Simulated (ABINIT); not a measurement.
# Positron calculation of OsSi (part 1 of 2)

- system: OsSi (2 atoms in the cell)
- method: Kohn-Sham DFT of a periodic cell, PBEsol, JTH PAW PBE v2.0, no spin polarisation (ABINIT 10.8.3)

The structure derives from a Materials Project entry.

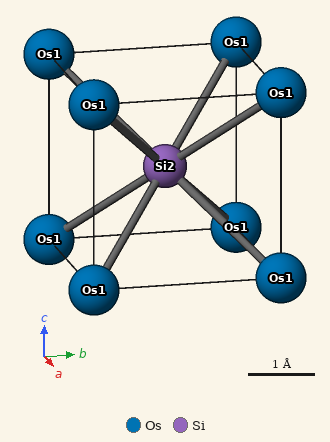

The structure (ball-and-stick view of the cell of the calculation, seen slightly off an axis; atoms are numbered from 1 in the order of the input).

## The input
```
# Datasets
ndtset 2

# Pseudopotentials
pp_dirpath "./"
pseudos "Os.GGA_PBE-JTH.xml, Si.GGA_PBE-JTH.xml"

# Structure
acell 5.5516166219 5.5516166219 5.5516166219
rprim
     1.0000000000     0.0000000000     0.0000000000
     0.0000000000     1.0000000000     0.0000000000
     0.0000000000     0.0000000000     1.0000000000
ntypat 2
znucl 76 14
natom 2
typat 1 2
xred
            0.0            0.0            0.0
            1/2            1/2            1/2

# Plane-wave basis
ecut 11.0
pawecutdg 22.0

# Exchange and correlation
ixc -116133

# SCF cycle
nstep 80

# Output
iomode 3
prteig 0
prtebands 0
prtwf 0

# Dataset 1: electrons
kptopt1 1
ngkpt1 6 6 6
nshiftk1 1
shiftk1 0.0 0.0 0.0
nband1 10
occopt1 3
tsmear1 0.00183747
tolvrs1 1.0e-10
prtden1 1

# Dataset 2: positron in the electrons' density
positron2 1
ixcpositron2 1
getden2 1
kptopt2 0
nkpt2 1
kpt2 0.0 0.0 0.0
nband2 1
occopt2 2
occ2 1.0
posocc2 1.0
toldfe2 1.0e-9
optforces2 0
optstress2 0
prtden2 0
```

Launched with:
```bash
abinit run.abi > log 2>&1
```

## Output
```
.Version 10.8.3 of ABINIT
 DATASET    1 : space group Pm -3 m (#221); Bravais cP (primitive cubic)
================================================================================
 Values of the parameters that define the memory need for DATASET  1.
     intxc =       0    ionmov =       0      iscf =      17    lmnmax =      18
     lnmax =       6     mgfft =      18  mpssoang =       3    mqgrid =    3001
     natom =       2  nloc_mem =       2    nspden =       1   nspinor =       1
    nsppol =       1      nsym =      48    n1xccc =       1    ntypat =       2
    occopt =       3   xclevel =       2
       mpw =         308          nfft =        5832          nkpt =          20
 PAW method is used; the additional fine FFT grid is defined by:
   mgfftf=        24    nfftf =     13824
================================================================================
================================================================================

 DATASET    2 : space group Pm -3 m (#221); Bravais cP (primitive cubic)
================================================================================
 Values of the parameters that define the memory need for DATASET  2.
     intxc =       0    ionmov =       0      iscf =      17    lmnmax =      18
     lnmax =       6     mgfft =      18  mpssoang =       3    mqgrid =    3001
     natom =       2  nloc_mem =       2    nspden =       1   nspinor =       1
    nsppol =       1      nsym =      48    n1xccc =       1    ntypat =       2
    occopt =       2   xclevel =       2
       mpw =         153          nfft =        5832          nkpt =           1
 PAW method is used; the additional fine FFT grid is defined by:
   mgfftf=        24    nfftf =     13824
================================================================================
================================================================================

--------------------------------------------------------------------------------
------------- Echo of variables that govern the present computation ------------
--------------------------------------------------------------------------------
 -outvars: echo values of preprocessed input variables --------
            acell      5.5516166219E+00  5.5516166219E+00  5.5516166219E+00 Bohr
              amu      1.90200000E+02  2.80855000E+01
             ecut      1.10000000E+01 Hartree
           getden1          0
           getden2          1
              ixc     -116133
           jdtset        1    2
           kptopt1          1
           kptopt2          0
         kptrlatt        6    0    0      0    6    0      0    0    6
          kptrlen1     3.33096997E+01
          kptrlen2     3.00000000E+01
            natom           2
            nband1         10
            nband2          1
           ndtset           2
            ngfft          18      18      18
          ngfftdg          24      24      24
             nkpt1         20
             nkpt2          1
            nstep          80
             nsym          48
           ntypat           2
           occopt1          3
           occopt2          2
        optforces1          2
        optforces2          0
        optstress1          1
        optstress2          0
        pawecutdg      2.20000000E+01 Hartree
         positron1          0
         positron2          1
           prtden1          1
           prtden2          0
        prtebands           0
           prteig           0
            prtwf           0
           shiftk1     0.00000000E+00  0.00000000E+00  0.00000000E+00
           shiftk2     5.00000000E-01  5.00000000E-01  5.00000000E-01
          spgroup         221
           toldfe1     0.00000000E+00 Hartree
           toldfe2     1.00000000E-09 Hartree
           tolvrs1     1.00000000E-10
           tolvrs2     0.00000000E+00
           tsmear1     1.83747000E-03 Hartree
           tsmear2     1.00000000E-02 Hartree
            typat      1  2
           useylm           1
           xangst      0.0000000000E+00  0.0000000000E+00  0.0000000000E+00
                       1.4688944990E+00  1.4688944990E+00  1.4688944990E+00
            xcart      0.0000000000E+00  0.0000000000E+00  0.0000000000E+00
                       2.7758083110E+00  2.7758083110E+00  2.7758083110E+00
             xred      0.0000000000E+00  0.0000000000E+00  0.0000000000E+00
                       5.0000000000E-01  5.0000000000E-01  5.0000000000E-01
            znucl       76.00000   14.00000

================================================================================

 chkinp: Checking input parameters for consistency, jdtset=   1.

 chkinp: Checking input parameters for consistency, jdtset=   2.

================================================================================
== DATASET  1 ==================================================================

--- !DatasetInfo
iteration_state: {dtset: 1, }
dimensions: {natom: 2, nkpt: 20, mband: 10, nsppol: 1, nspinor: 1, nspden: 1, mpw: 308, }
cutoff_energies: {ecut:  11.0, pawecutdg:  22.0, }
electrons: {nelect:   1.20000000E+01, charge:   0.00000000E+00, occopt:   3.00000000E+00, tsmear:   1.83747000E-03, }
meta: {optdriver: 0, ionmov: 0, optcell: 0, iscf: 17, paral_kgb: 0, }
...

 Real(R)+Recip(G) space primitive vectors, cartesian coordinates (Bohr,Bohr^-1):
 R(1)=  5.5516166  0.0000000  0.0000000  G(1)=  0.1801277  0.0000000  0.0000000
 R(2)=  0.0000000  5.5516166  0.0000000  G(2)=  0.0000000  0.1801277  0.0000000
 R(3)=  0.0000000  0.0000000  5.5516166  G(3)=  0.0000000  0.0000000  0.1801277
 Unit cell volume ucvol=  1.7110331E+02 bohr^3
 Angles (23,13,12)=  9.00000000E+01  9.00000000E+01  9.00000000E+01 degrees

 Coarse grid specifications (used for wave-functions):

 getcut: wavevector=  0.0000  0.0000  0.0000  ngfft=  18  18  18
         ecut(hartree)=     11.000   => boxcut(ratio)=   2.17166

 Fine grid specifications (used for densities):

 getcut: wavevector=  0.0000  0.0000  0.0000  ngfft=  24  24  24
         ecut(hartree)=     22.000   => boxcut(ratio)=   2.04746

--- Pseudopotential description ------------------------------------------------
- pspini: atom type   1  psp file is ./Os.GGA_PBE-JTH.xml
 Pseudopotential format is: paw10
 basis_size (lnmax)=  6 (lmn_size= 18), orbitals=   0   0   1   1   2   2
 Spheres core radius: rc_sph= 2.51433382
 Shapefunction is SIN type: shapef(r)=[sin(pi*r/rshp)/(pi*r/rshp)]**2
 Radius for shape functions =  2.20742193
 Compensation charge density is not taken into account in XC energy/potential

- pspini: atom type   2  psp file is ./Si.GGA_PBE-JTH.xml
 Pseudopotential format is: paw10
 basis_size (lnmax)=  4 (lmn_size=  8), orbitals=   0   0   1   1
 Spheres core radius: rc_sph= 1.90944987
 Shapefunction is BESSEL type: shapef(r,l)=aa(1,l)*jl(q(1,l)*r)+aa(2,l)*jl(q(2,l)*r)
 Radius for shape functions =  1.60149249
 Compensation charge density is not taken into account in XC energy/potential

   4.48174630E+02                                ecore*ucvol(ha*bohr**3)
--------------------------------------------------------------------------------

================================================================================

--- !BeginCycle
iteration_state: {dtset: 1, }
solver: {iscf: 17, nstep: 80, nline: 4, wfoptalg: 10, }
tolerances: {tolvrs: 1.00E-10, }
...

     iter   Etot(hartree)      deltaE(h)  residm     nres2
 ETOT  1  -19.822387905364    -1.982E+01 1.360E-01 3.218E+00
 ETOT  2  -19.825713715182    -3.326E-03 1.101E-02 2.434E-01
 ETOT  3  -19.822241931299     3.472E-03 7.321E-03 3.329E-02
 ETOT  4  -19.822053503247     1.884E-04 8.058E-04 8.694E-04
 ETOT  5  -19.822088510816    -3.501E-05 7.438E-04 9.417E-05
 ETOT  6  -19.822093867262    -5.356E-06 2.094E-04 1.904E-05
 ETOT  7  -19.822094544070    -6.768E-07 2.435E-04 1.884E-07
 ETOT  8  -19.822094724347    -1.803E-07 1.071E-04 1.154E-07
 ETOT  9  -19.822094755636    -3.129E-08 1.915E-04 2.329E-09
 ETOT 10  -19.822094761222    -5.585E-09 1.346E-04 2.159E-08
 ETOT 11  -19.822094762202    -9.806E-10 2.751E-04 1.046E-09
 ETOT 12  -19.822094762448    -2.457E-10 2.122E-04 1.600E-09
 ETOT 13  -19.822094762485    -3.687E-11 3.652E-04 1.213E-10
 ETOT 14  -19.822094762490    -5.549E-12 2.727E-04 7.721E-12

 At SCF step   14       nres2   =  7.72E-12 < tolvrs=  1.00E-10 =>converged.

 Cartesian components of stress tensor (hartree/bohr^3)
  sigma(1 1)=  2.58911178E-05  sigma(3 2)=  0.00000000E+00
  sigma(2 2)=  2.58911178E-05  sigma(3 1)=  0.00000000E+00
  sigma(3 3)=  2.58911178E-05  sigma(2 1)=  0.00000000E+00

--- !ResultsGS
iteration_state: {dtset: 1, }
comment   : Summary of ground state results
lattice_vectors:
- [  5.5516166,   0.0000000,   0.0000000, ]
- [  0.0000000,   5.5516166,   0.0000000, ]
- [  0.0000000,   0.0000000,   5.5516166, ]
lattice_lengths: [   5.55162,    5.55162,    5.55162, ]
lattice_angles: [ 90.000,  90.000,  90.000, ] # degrees, (23, 13, 12)
lattice_volume:   1.7110331E+02
convergence: {deltae: -5.549E-12, res2:  7.721E-12, residm:  2.727E-04, diffor: null, }
etotal    :  -1.98220948E+01
entropy   :   0.00000000E+00
fermie    :   4.17428495E-01
cartesian_stress_tensor: # hartree/bohr^3
- [  2.58911178E-05,   0.00000000E+00,   0.00000000E+00, ]
- [  0.00000000E+00,   2.58911178E-05,   0.00000000E+00, ]
- [  0.00000000E+00,   0.00000000E+00,   2.58911178E-05, ]
pressure_GPa:  -7.6174E-01
xred      :
- [  0.0000E+00,   0.0000E+00,   0.0000E+00, Os]
- [  5.0000E-01,   5.0000E-01,   5.0000E-01, Si]
cartesian_forces: # hartree/bohr
- [ -0.00000000E+00,  -0.00000000E+00,  -0.00000000E+00, ]
- [ -0.00000000E+00,  -0.00000000E+00,  -0.00000000E+00, ]
force_length_stats: {min:   0.00000000E+00, max:   0.00000000E+00, mean:   0.00000000E+00, }
...

 Integrated electronic density in atomic spheres:
 ------------------------------------------------
 Atom  Sphere_radius  Integrated_density
    1        2.51433          6.78261469
    2        1.90945          1.57008096

================================================================================

 ----iterations are completed or convergence reached----

 Mean square residual over all n,k,spin=   14.040E-07; max=  27.273E-05
 reduced coordinates (array xred) for    2 atoms
       0.000000000000      0.000000000000      0.000000000000
       0.500000000000      0.500000000000      0.500000000000
 rms dE/dt=  0.0000E+00; max dE/dt=  0.0000E+00; dE/dt below (all hartree)
    1       0.000000000000      0.000000000000      0.000000000000
    2       0.000000000000      0.000000000000      0.000000000000

 cartesian coordinates (angstrom) at end:
    1      0.00000000000000     0.00000000000000     0.00000000000000
    2      1.46889449899337     1.46889449899337     1.46889449899337

 cartesian forces (hartree/bohr) at end:
    1     -0.00000000000000    -0.00000000000000    -0.00000000000000
    2     -0.00000000000000    -0.00000000000000    -0.00000000000000
 frms,max,avg= 0.0000000E+00 0.0000000E+00   0.000E+00  0.000E+00  0.000E+00 h/b

 cartesian forces (eV/Angstrom) at end:
    1     -0.00000000000000    -0.00000000000000    -0.00000000000000
    2     -0.00000000000000    -0.00000000000000    -0.00000000000000
 frms,max,avg= 0.0000000E+00 0.0000000E+00   0.000E+00  0.000E+00  0.000E+00 e/A
 length scales=  5.551616621900  5.551616621900  5.551616621900 bohr
              =  2.937788997987  2.937788997987  2.937788997987 angstroms
 Fermi (or HOMO) energy (hartree) =   0.41743   Average Vxc (hartree)=  -0.48091
 Eigenvalues (hartree) for nkpt=  20  k points:
 kpt#   1, nband= 10, wtk=  0.00463, kpt=  0.0000  0.0000  0.0000 (reduced coord)
  -0.11584    0.19663    0.19663    0.38384    0.38384    0.38384    0.48661    0.48661
   0.48661    0.74773
      occupation numbers for kpt#   1
   2.00000    2.00000    2.00000    2.00000    2.00000    2.00000    0.00000    0.00000
   0.00000    0.00000
 prteigrs : prtvol=0 or 1, do not print more k-points.
```

The ABINIT run behind this (2 atoms in its input) took 5.6 s of wall time on one thread of Arm Neoverse V1. The host was shared, so the time is rough.
